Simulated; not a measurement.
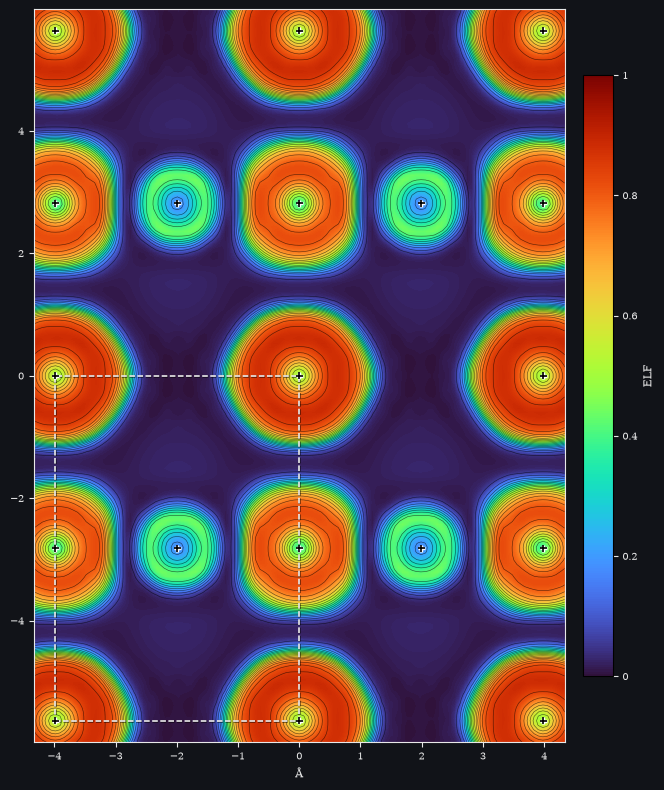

The electron localisation function on a plane through atoms (crosses mark nuclei in the plane).

These are results of an electronic-structure code, Kohn-Sham DFT of a periodic cell, HSE06, built-in PAW, not measurements.

Candidates:
A. MoSe₂, a = 3.29 Å, b = 3.29 Å, c = 12.90 Å, α = 90.00°, β = 90.00°, γ = 120.00°. Space group P6₃/mmc; not relaxed (largest force 0.6 eV/Å); computed pressure about 4 GPa in this cell.
B. TiO₂, a = 2.99 Å, b = 2.99 Å, c = 20.94 Å, α = 90.00°, β = 90.00°, γ = 120.00°. Space group R-3m; a cell that goes back to a database of computed crystals (as listed there, or changed since), not necessarily the ambient phase; not relaxed (largest force 0.7 eV/Å); computed pressure about −5 GPa in this cell.
C. KMgF₃, a = 3.99 Å, b = 3.99 Å, c = 3.99 Å, α = 90.00°, β = 90.00°, γ = 90.00°. Space group Pm-3m.

Q: Which candidate gave the map?

A: Candidate C: KMgF₃ on the (11̄0) plane of the conventional cell, which holds K, Mg and F. Mg–F (1.99 Å): the ELF peaks at about 0.80 in the valence shell of F, 0.6 Å from its nucleus, and is about 0.25 at the midpoint; a largely ionic contact. K–F (2.82 Å): the ELF is about 0 at the midpoint; a closed-shell, largely ionic contact.

Time and hardware: 3 timed runs behind this (HSE06 band structure; inputs of 3 to 6 atoms) took 56 s to 2.5 min of wall time each, on one NVIDIA H100 GPU, with 2 threads of AMD EPYC 7R13 (Zen 3). The hosts were shared, so the times are rough. The program was a development build.
